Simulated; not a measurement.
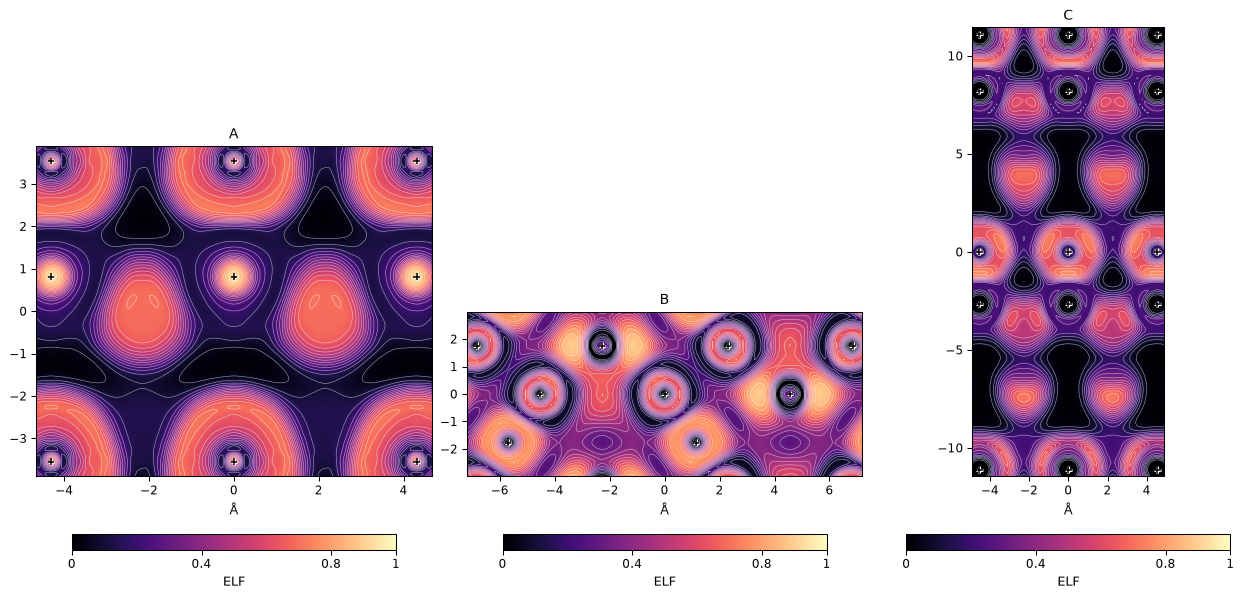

The electron localisation function of 3 systems, each on a plane through atoms (crosses mark nuclei in the plane).

These are results of an electronic-structure code, Kohn-Sham DFT of a periodic cell, HSE06, built-in PAW, not measurements.

System 1: CuI, the (100) plane of the conventional cell. Space group P6₃mc.

System 2: Ti2AlC, the (110) plane of the conventional cell. Space group P6₃/mmc; a structure from a database of computed crystals, not necessarily the ambient phase; not relaxed (largest force 0.4 eV/Å); computed pressure about −2 GPa in this cell.

```
Ti Al C
1.0
     3.05745    0.00000    0.00000
    -1.52872    2.64783    0.00000
     0.00000    0.00000   13.68598
Ti Al C
4 2 2
Cartesian
  0.0000 1.7652 5.6932
  1.5287 0.8826 12.5362
  1.5287 0.8826 7.9927
  0.0000 1.7652 1.1498
  1.5287 0.8826 3.4215
  0.0000 1.7652 10.2645
  0.0000 0.0000 6.8430
  0.0000 0.0000 0.0000
```

System 3: In2SbAs, the (100) plane of the conventional cell. Space group R3m; a structure from a database of computed crystals, not necessarily the ambient phase.

```xyz
12
Lattice="4.5397 0.0000 0.0000 -2.2698 3.9315 0.0000 0.0000 0.0000 22.2041" Properties=species:S:1:pos:R:3 pbc="T T T"
Sb    0.0000    2.6210    6.4694
Sb    0.0000    0.0000   13.8707
Sb    2.2699    1.3105   21.2720
In    0.0000    2.6210    3.5926
In    0.0000    0.0000   10.9939
In    2.2699    1.3105   18.3954
In    0.0000    0.0000    0.1090
In    2.2699    1.3105    7.5103
In    0.0000    2.6210   14.9118
As    0.0000    0.0000    2.7813
As    2.2699    1.3105   10.1828
As    0.0000    2.6210   17.5841
```

Question: Match each panel to its system.

Answer: Panel A is system 1, CuI: the plane holds I and Cu. Cu–I (2.73 Å): the ELF is about 0.55 at the midpoint. Panel B is system 2, Ti2AlC: the plane holds Ti, Al and C. Ti–C (2.11 Å): the ELF peaks at about 0.80 in the valence shell of C, 0.7 Å from its nucleus, and is about 0.30 at the midpoint. Panel C is system 3, In2SbAs: the plane holds Sb, In and As. In–As (2.67 Å): the ELF peaks at about 0.75 between the atoms.

Timing: 3 timed runs behind this (HSE06 band structure; inputs of 4 to 8 atoms) took 2.2 to 4.8 min of wall time each, on one NVIDIA H100 GPU, with 2 threads of AMD EPYC 7R13 (Zen 3). The hosts were shared, and the program was a development build.
